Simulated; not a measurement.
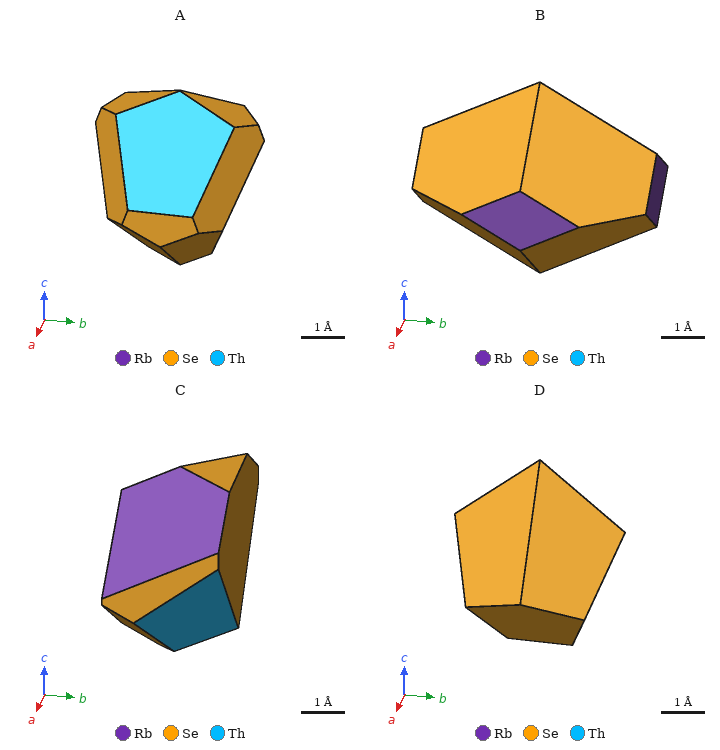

Computed Voronoi cells of the 4 sites of this structure, drawn to one scale and in one orientation; each face has the colour of the neighbour behind it.

RbTh2Se6, space group Immm (No. 71), a = 4.270 Å, b = 5.637 Å, c = 23.270 Å, α = 90.00°, β = 90.00°, γ = 90.00°

```
site  Wyckoff       x       y       z
  Rb       2a  0.0000  0.0000  0.0000
 Se1       8l  0.5000  0.2570  0.8898
 Se2       4i  0.5000  0.5000  0.7290
  Th       4j  0.0000  0.5000  0.8191
```

Source: coordinates from a relaxation at fixed volume with DFT PBE, scalar-relativistic, plane waves, PAW.

Q: Which cell belongs to which site?

A: A is Se2 (16 faces above 1 % of the solid angle, 29.3 Å³, facing Th 51 %, Se 49 %); B is Rb (12 faces above 1 % of the solid angle, 44.5 Å³, mostly facing Se); C is Se1 (12 faces above 1 % of the solid angle, 32.5 Å³, facing Se 53 %, Th 24 %, Rb 22 %); D is Th (8 faces above 1 % of the solid angle, 23.5 Å³, facing only Se).

A run of the PBE fixed-volume relaxation behind this (9 atoms in its input) took 3.7 min of wall time on 4 threads of Intel Xeon Platinum 8259CL (Skylake/Cascade Lake), with a peak memory of 1.8 GiB. The host was shared, so the time is rough. The program was a development build.
